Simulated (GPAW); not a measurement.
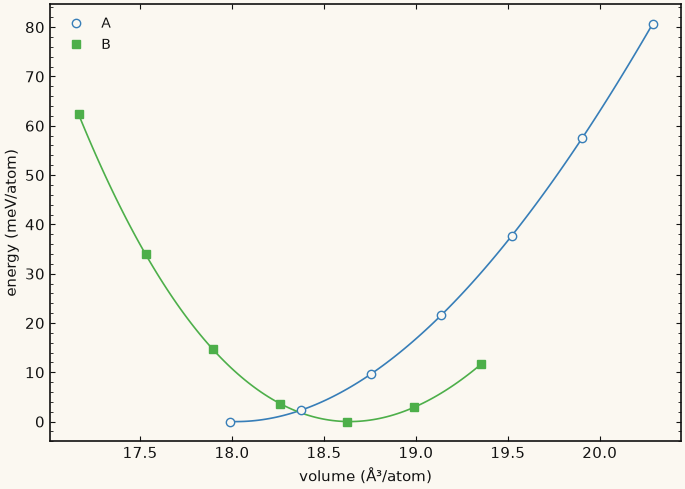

The figure compares two calculations of the energy against volume, each curve from its own zero. The first is for TiS₂, space group P-3m1 (No. 164).

The cell holds 3 atoms.

Method: PAW DFT in plane waves, on a grid or in atomic orbitals, no spin polarisation; energies at scaled volumes of the given cell, shape and fractions fixed, counted from the fit's minimum, third-order Birch-Murnaghan fit (GPAW 26.7.0). Level: LDA.

- k mesh: 7×7×4
- occupations: Fermi–Dirac
- smearing width: 0.05 eV
- potentials: GPAW PAW data sets (gpaw data 1.2.1)
- wave cutoff: 600 eV
- program settings: basis pw

In the second, Ti is replaced by Pt on all its sites, which gives PtS₂ in the same structure.

Which of A and B is the second calculation, and what did the change do?

B. The equilibrium volume rises from 18.02 to 18.64 Å³/atom (+3.4 %) and the bulk modulus rises from 111 to 146 GPa (+32 %).

For TiS₂, limits of the calculation: the fit and the printed pressures may not fully agree, or the minimum may lie near the end of the range; the atomic fractions, and in a volume scan the shape, are frozen while scaling, which makes layered, chain and framework solids too stiff.

For PtS₂, limits of the calculation: spin-orbit coupling left out, heavy elements; the atomic fractions, and in a volume scan the shape, are frozen while scaling, which makes layered, chain and framework solids too stiff.

V0 and the bulk modulus come from third-order Birch–Murnaghan fits.

Cost: of two timed runs behind this (LDA equation of state; inputs of 3 atoms), the shorter took 2 min of wall time and the longer 2.5 min, on one thread of Arm Neoverse V2. The hosts were shared with other jobs.
